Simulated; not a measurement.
Input

```
crystal:
  lattice:
    - [-2.2427962581, 2.2427962581, 3.4067736757]
    - [2.2427962581, -2.2427962581, 3.4067736757]
    - [2.2427962581, 2.2427962581, -3.4067736757]
  atoms:
    - { symbol: B, position: [0.75, 0.25, 0.5] }
    - { symbol: As, position: [0.0, 0.0, 0.0] }
    - { symbol: O, position: [0.4079766388, 0.2903943642, 0.4333631047] }
    - { symbol: O, position: [0.7096056358, 0.1429687405, 0.1175822746] }
    - { symbol: O, position: [0.8570312595, 0.9746135341, 0.5666368953] }
    - { symbol: O, position: [0.0253864659, 0.5920233612, 0.8824177254] }
basis:
  ecutwfc: 500
kpoints:
  mp_grid: { grid: [8, 8, 8] }
  band_path:
    path:
      - [[0.0, 0.0, 0.0], [0.0, 0.0, 0.5], [0.25, 0.25, 0.25], [0.0, 0.5, 0.0], [0.0, 0.0, 0.0], [0.5, 0.5, -0.5], [0.35835104, 0.64164896, -0.35835104]]
      - [[-0.35835104, 0.35835104, 0.35835104], [0.0, 0.0, 0.0]]
      - [[0.0, 0.0, 0.5], [-0.21670208, 0.21670208, 0.5]]
      - [[0.5, 0.5, -0.21670208], [0.5, 0.5, -0.5]]
    npoints: 14
hamiltonian:
  xc: r2scan
scf:
  occupations: { method: gaussian, width: 0.02 }
  n_extra_bands: 15
output:
  forces: true
  stress: true
  eigenvalues: true
  populations: true
  dos: { projected: true, de: 0.02, nscf_kmesh: { grid: [12, 12, 12] } }
  bader: true
  write_density: true
  write_potential: true
  elf: true
  volumetric_format: npy
```

Launched as:

```sh
dft run input.yaml --threads 1 --pin off --max-ram 2560MiB --backend cpu --events-out ev --progress --plain --runs-dir out
```

Below, planes, directions and counts refer to the conventional cell (a = 4.49 Å, b = 4.49 Å, c = 6.81 Å, α = 90.00°, β = 90.00°, γ = 90.00°).

Space group I-4.

All numbers below come from DFT r2SCAN, scalar-relativistic, plane waves, PAW.

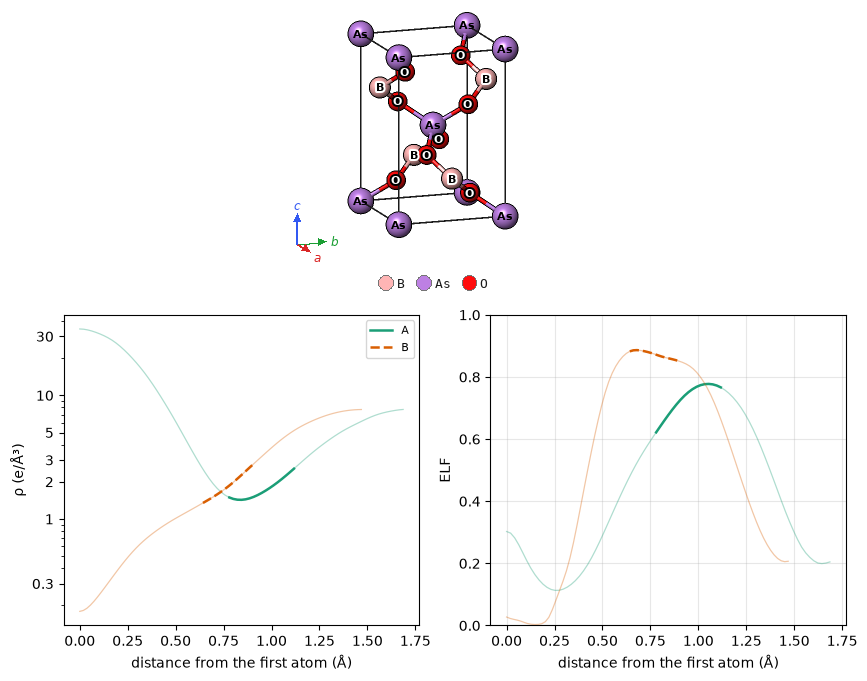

BAsO$_{4}$. Valence charge density (pseudo) and electron localisation function along straight lines between neighbouring atoms. Thin, pale parts lie inside the atomic spheres. The structure is drawn too.

The density is the valence pseudo-density of a PAW calculation; it isn't the true density close to the nuclei.

> Which curve belongs to which contact (As–O and B–O)? The first atom named is at distance zero.

Curve A: As–O (1.69 Å): ρ is about 1.4 e/Å³ halfway; the ELF peaks at about 0.80 between the atoms; a polar covalent bond. Curve B: B–O (1.47 Å): the density is about 1.7 e/Å³ at the midpoint; the ELF peaks at about 0.90 between the atoms; a polar covalent bond.

Run time: the r2SCAN single point behind this (6 atoms in its input) took 3.6 min on one thread of Intel Xeon Platinum 8259CL (Skylake/Cascade Lake), with a peak memory of 0.84 GiB. The host was shared, so the time is rough. The program was a development build.
